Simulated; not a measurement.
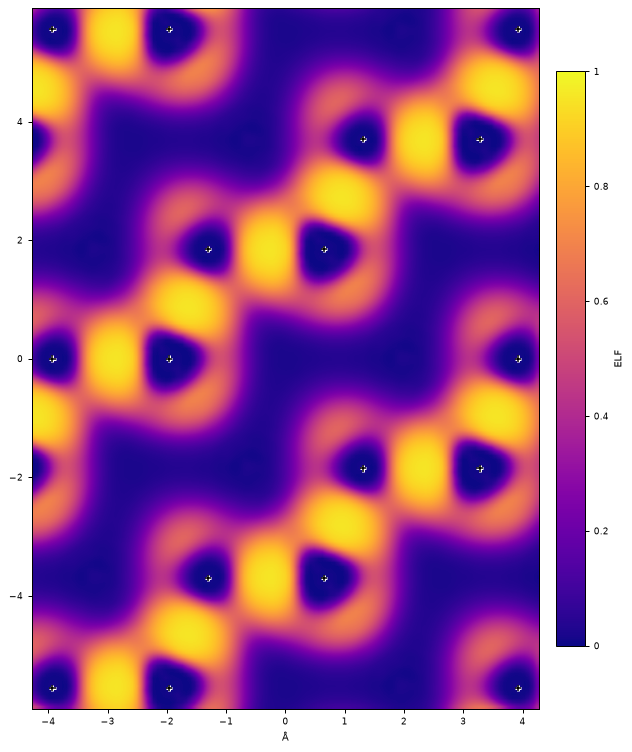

The ELF on a plane through atoms (crosses mark nuclei in the plane).

Theory: DFT PBE, scalar-relativistic, plane waves, PAW.

Candidates:
A. TiAl3, a = 3.64 Å, b = 3.64 Å, c = 8.13 Å, α = 90.00°, β = 90.00°, γ = 90.00°. Space group I4/mmm; a structure from a database of computed crystals, not necessarily the ambient phase; computed pressure about 25 GPa in this cell; computed without spin polarisation.
B. BP, a = 6.42 Å, b = 6.42 Å, c = 7.86 Å, α = 90.00°, β = 90.00°, γ = 120.00°. Space group R3m; changed on purpose from its base cell (atom 5 (P) moved -0.075 A along Cartesian [1 1 1]); not relaxed (largest force 1.5 eV/Å).

**Which system is this?**

Candidate B: BP on the (110) plane of the conventional cell, which holds B and P. B–P (1.97 Å): the ELF peaks at about 0.95 between the atoms, as expected for a covalent bond.

Time and hardware: of two timed runs behind this (inputs of 4 to 8 atoms), the shorter took 4.2 s of wall time and the longer 77 s, on 1 to 2 threads of Arm Neoverse V2. Of these: PBE single point, 4.2 s on 2 threads. The hosts were shared, and the program was a development build.
